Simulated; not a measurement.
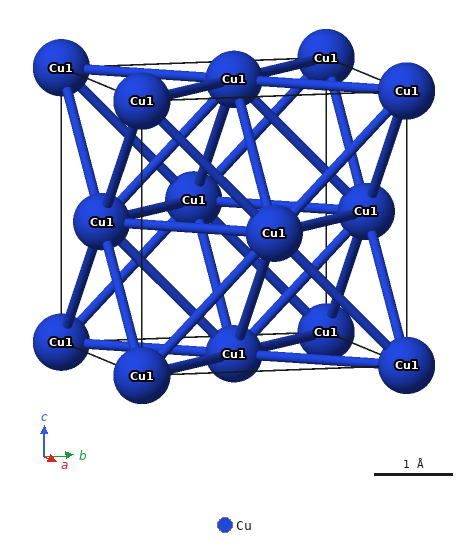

Figure 1. The structure (ball-and-stick view of the cell 4 times as large as that of the calculation, set on its symmetry axes, seen slightly off an axis; atoms are numbered from 1 in the order of the input). Near neighbours in the crystal (not all of them lie inside the picture): Cu has 12 Cu at 2.54 Å.

# Phonon calculation, with input and output: Cu

The run: phonon calculation of Cu (Fm-3m, 1 atom in the cell). Method and program: DFT PBEsol, scalar-relativistic, plane waves, PAW, no spin polarisation.

The structure derives from an entry of the Crystallography Open Database. It belongs to a series of runs on one base structure; here: phonons at volume × 1.02. Figures and captions count atoms from 1; the log counts them from 0 in places.

### Log
```
Engine: dft, x86_64-unknown-linux-gnu
Pseudopotentials: kind: paw
Pseudopotential: Cu, paw, valence charge 19, recommended cutoff 420 eV (normal), Cu.paw
Functional definition: PBEsol
  exchange = pbesol_x
  correlation = pbesol_c
Crystal: 1 atoms, lattice volume = 11.546 Å³
Basis set: ecut = 420 eV, 229 PW (Γ), exchange–correlation on 36×36×36 points (8 copies of the dense FFT grid, shifted against one another)
Bands: 14, of which v1, the nominal top of the filled ones, is band 10 counted from 1 (9 counted from 0)
Symmetry: 48 space group operations
k-points: 256 of 8000
Non-local potential: Cu, projectors of the file, l = 0: 3, l = 1: 2, l = 2: 3, l = 3: 1
PAW form: soft (Blöchl's): semilocal exchange-correlation on the pseudo side does not see the compensation charge
PAW frozen core: Cu, regenerated for the run's functional, and the local potential with it (the file was generated under x = pbe(κ = 0.804, μ = 0.2195149727645171), c = pbe(β = 0.06672455060314922))
PAW one-centre angular grid: Cu, 590 points (default); XC on 64 Gauss nodes
Initial density: superposition of atomic densities (neutral atoms: chi_scale 0, normalization atom), corrected by the library's trained network
Initial wavefunctions: pseudopotential atomic-orbital guess
Functional: x = pbesol(κ = 0.804, μ = 0.12345679012345678), c = pbesol(β = 0.046)
SCF iter   1: F=—  HF=-6588.788374 eV  |F-HF|=—  |Δ(HF+E_count)|=         —  Δρ=2.12e-2  dr2=2.70e-2  ethr=1.77e-3  ⟨swp⟩=5.0  Hψ=17691  notcnv=0
preconditioner: auto → none  [metal: Δε(μ)=0.063 eV  Ē_g=17.208 eV  σ=0.150 eV  W_gap=0.10  n_scr=0 (ndim 8)  ℏωp=36.2 eV  f_vac=0.000  D(μ)=0.30/eV (n_scr^D=0)]
SCF iter   2: F=—  HF=-6588.782098 eV  |F-HF|=—  |Δ(HF+E_count)|=   6.28e-3  Δρ=8.69e-4  dr2=3.01e-5  ethr=1.42e-4  ⟨swp⟩=2.8  Hψ=7324  notcnv=0  defer=3
SCF iter   3: F=—  HF=-6588.782087 eV  |F-HF|=—  |Δ(HF+E_count)|=   1.10e-5  Δρ=9.73e-4  dr2=4.49e-5  ethr=1.58e-7  ⟨swp⟩=2.0  Hψ=6067  notcnv=0  defer=3
SCF iter   4: F=—  HF=-6588.782111 eV  |F-HF|=—  |Δ(HF+E_count)|=   2.39e-5  Δρ=8.32e-5  dr2=3.27e-7  ethr=1.58e-7  ⟨swp⟩=1.0  Hψ=3574  notcnv=0  defer=3
SCF iter   5: F=—  HF=-6588.782118 eV  |F-HF|=—  |Δ(HF+E_count)|=   6.67e-6  Δρ=3.69e-6  dr2=7.83e-10  ethr=1.72e-9  ⟨swp⟩=1.9  Hψ=4890  notcnv=0  defer=3
SCF iter   6: F=-6588.782118 eV  HF=-6588.782118 eV  |F-HF|=3.64e-12  |Δ(HF+E_count)|=  4.97e-10  Δρ=2.31e-7  dr2=2.32e-12  ethr=1.00e-12  ⟨swp⟩=4.2  Hψ=17649  notcnv=0
SCF 1 converged in 6 iterations: F = -6588.782118 eV  dr2 = 2.32e-12
  greatest PAW one-centre occupation: 1.000 electrons in one spin orbital (limit 2), on the Cu atom at site 0 (counted from 0), in its partial waves of l = 0
NSCF: frozen V_eff on 256 k-points
NSCF: frozen V_eff on 641 k-points
DFPT response loops at q = (0, 0, 0) (fractional): preconditioner auto → Kerker (q_TF=auto, 2.964 Å⁻¹) (partly filled bands, converged f_vac=0.000); β = 1.00, the filter's whole step (`scf.mixing.beta` (0.50) is not read by the response loops under this deck's `scf.mixing.preconditioner`; to damp them name `kerker` or `kerker_dos`, under which they read `scf.mixing.beta`, and type it under 1.00, their step now; both keys bind the ground state too); Broyden in place of MSR1
NSCF: frozen V_eff on 4224 k-points
DFPT response loops at q = (0, 0, -0.5) (fractional): mixed as the last ones told, above
NSCF: frozen V_eff on 2332 k-points
DFPT response loops at q = (0, -0.5, -0.5) (fractional): mixed as the last ones told, above
SCF converged after 6 iterations
Free energy (F): -6588.782118 eV
Harris-Foulkes:  -6588.782118 eV  (|F-HF|=3.64e-12)
Internal energy: -6588.760145 eV  (E = F + TS)
E sigma→0 (E₀):  -6588.771131 eV
Entropy (-TS):   -0.021973 eV (-21.973 meV/atom)
Fermi energy:    17.085651 eV
--- Per-component energies (eV) ---
  E_band       = -353.101637
  E_kinetic    = 300.345169
  E_local      = -4007.525439  (includes V_loc(G=0)·N_el)
  E_nonlocal   = 391.216067
  E_hartree    = 1763.640660
  E_xc         = -89.207495
  E_vxc        = -115.630902  (∫ρ·V_xc dr)
  E_paw        = -1625.989356  (= ΣΔE_a)
  E_vpaw       = -448.788220  (= ΣTr[D̂ρ^β])
  E_aug_tail   = 0.000261  (compensation charges beyond the density's cutoff)
  E_ewald      = -3321.446213
  E_core_change = 0.206202  (= ΣΔE_core)
  E_smearing   = -0.021973  (= −TS)
  E_closure    = 0.000000  (closes the sum)
  Σ components = -6588.782118   (vs F -6588.782118, Δ=0.00e0)
--- Band table (eV; the first three rows and the last of 256) ---
  k-point 0: bands = ["-95.2378", "-52.6945", "-52.6945", "-52.6945", "7.4540", "13.9982", "13.9982", "13.9982", "14.8717", "14.8717", "39.8451", "42.5077", "42.5077", "42.5077"]
  k-point 1: bands = ["-95.2375", "-52.6974", "-52.6950", "-52.6950", "7.5468", "13.9775", "14.0166", "14.0166", "14.8643", "14.8643", "39.3516", "41.2681", "42.1966", "42.1966"]
  k-point 2: bands = ["-95.2364", "-52.7059", "-52.6962", "-52.6962", "7.8228", "13.9201", "14.0658", "14.0658", "14.8476", "14.8476", "37.3253", "40.6075", "41.5996", "41.5996"]
  k-point 255: bands = ["-95.2172", "-52.7738", "-52.7738", "-52.7406", "12.8206", "13.4535", "13.4535", "14.8241", "15.6161", "23.3111", "23.3111", "25.4730", "25.9949", "45.5330"]
--- Phonons (Γ-DFPT): 1 representative perturbation + reference (Σ response iterations 3) ---
  ASR residual: 3.697e-4 → 0.000e0 eV/Å²; symmetrization residual: 8.792e-12 eV/Å²
  ASR residual per site (eV/Å²): 3.70e-4
  Γ frequencies (cm⁻¹): 0.00 0.00 0.00
--- Phonons (arbitrary-q DFPT): 3 irreducible q on the 2×2×2 mesh ---
  q = [0.0000, 0.0000, 0.0000] (star 1, of the zone-centre solve; hermiticity 3.94e-10, symmetrization 2.38e-8): -0.00 -0.00 -0.00
  q = [0.0000, 0.0000, -0.5000] (star 4, 1 solved perturbation on 2112 of 8000 k-point pairs; hermiticity 3.23e-14, symmetrization 2.07e-12): 117.27 117.27 250.70
  q = [0.0000, -0.5000, -0.5000] (star 3, 2 solved perturbations in 1807 linear systems a pass and spin channel, the states on 1166 of 8000 k-point pairs; hermiticity 2.94e-13, symmetrization 3.41e-13): 174.32 174.32 246.56
  sum rule: each row above includes the acoustic sum rule's correction from the zone centre's row sums; it moved no ω² by more than (1.26 cm⁻¹)²
  mesh force constants: q→R imaginary residual 0.00e0; ASR residual 3.697e-4 → 0.000e0 eV/Å²; symmetrization residual 7.994e-15 eV/Å²
  interpolated dispersion: 50 rows × 3 modes
  density of states and harmonic sums: on the 30×30×30 q-mesh, interpolated from the force constants of a 2×2×2 supercell (no non-analytic term)
  largest difference from the sums on the solved wave vectors: F 6.12e-2 eV, S 9.35e-5 and C_V 3.23e-5 eV/K
  zero-point energy: 0.031087 eV/cell   skipped modes (ω ≤ 0): 3   left out of the sums: 3.70e-5 of the cell's modes: C_V's classical limit lies that fraction below 3 k_B per atom; for a crystal, a wire or a layer, F and S can be off by more, and a phonons.interpolated_qmesh denser along its periods is the remedy for the sampling
```

### File phthermo.tsv
```
# format = dft-phthermo/1
# interpolated_qmesh = 30 30 30
# force_constants_supercell = 2 2 2
# non_analytic_term = not included (the non-analytic LO-TO correction is not applied to the interpolated dynamical matrix; polar crystals: no LO-TO splitting at GAMMA, and LO and other optical branches, acoustic branches and sound speeds, and with them the density of states and the thermodynamics, can be off between the wave vectors that the force constants were sampled on, most near GAMMA; a larger extent of the force constants narrows that region and is not shown to mend the acoustic slopes)
# zero_point_energy_ev = 3.1086526243e-2
# n_skipped_modes = 3
# share_of_modes_left_out = 3.7037037037e-5
# rigid_motions_known_by = geometry
# t_k	f_vib_ev	s_ev_per_k	c_v_ev_per_k
0.0000	3.1086526243e-2	0.0000000000e0	0.0000000000e0
100.0000	2.7746683100e-2	1.0118376862e-4	1.6289443260e-4
200.0000	1.0268643501e-2	2.3983646052e-4	2.2785846499e-4
300.0000	-1.8788355647e-2	3.3591421444e-4	2.4415645310e-4
400.0000	-5.6095627407e-2	4.0711341677e-4	2.5028279152e-4
500.0000	-9.9715861982e-2	4.6331083602e-4	2.5319810075e-4
600.0000	-1.4843077326e-1	5.0962929743e-4	2.5480349727e-4
700.0000	-2.0141084617e-1	5.4898640304e-4	2.5577902050e-4
800.0000	-2.5805676719e-1	5.8318527023e-4	2.5641522668e-4
900.0000	-3.1791593488e-1	6.1341340329e-4	2.5685280443e-4
1000.0000	-3.8063473364e-1	6.4049264765e-4	2.5716650095e-4
```

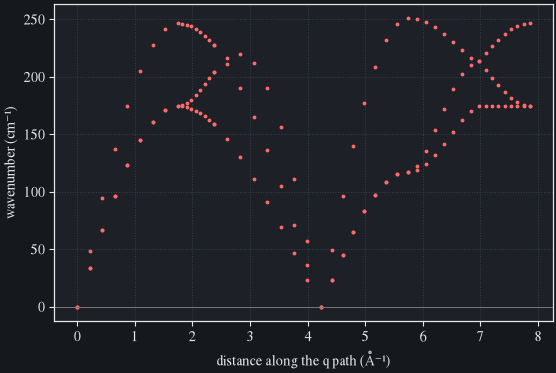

Figure 2. Phonon frequencies along the path of the input (imaginary ones negative). The highest is 251 cm⁻¹; no branch is clearly imaginary on this path.

This output came from the following input.

### Input
```yaml
crystal:
  lattice:
    - [0.0, 1.7938993061, 1.7938993061]
    - [1.7938993061, 0.0, 1.7938993061]
    - [1.7938993061, 1.7938993061, 0.0]
  atoms:
    - { symbol: Cu, position: [0.0, 0.0, 0.0] }
basis:
  ecutwfc: 420
kpoints:
  mp_grid: { grid: [20, 20, 20] }
hamiltonian:
  xc: pbesol
scf:
  occupations: { method: fermi_dirac, width: 0.15 }
output:
  eigenvalues: true
phonons:
  method: dfpt
  eigenvectors: true
  qmesh: [2, 2, 2]
  temperatures: { t_max: 1000, t_step: 100 }
  qpath:
    path:
      - [[0.0, 0.0, 0.0], [0.5, 0.0, 0.5], [0.625, 0.25, 0.625]]
      - [[0.375, 0.375, 0.75], [0.0, 0.0, 0.0], [0.5, 0.5, 0.5], [0.5, 0.25, 0.75], [0.5, 0.0, 0.5]]
    npoints: 8
```

Command:
```bash
dft run input.yaml --threads 1 --pin off --max-ram 3072MiB --backend cpu --events-out ev --progress --plain --runs-dir out
```

### Key numbers

| quantity | value |
| --- | --- |
| outcome | converged |
| space group (tolerance 0.01 Å) | Fm-3m (225) |
| electrons treated | 19 |
| free energy | −6588.7821 eV |
| Fermi energy | 17.086 eV |
| gap on the k-point mesh | none (metallic) |
| hardware | 1 thread of Intel Xeon (Granite Rapids), 32 GiB of memory available, shared host |
| wall time | 41 s |
| peak memory | 1.2 GiB |

### Notes

Results are sensitive to the k-point mesh.
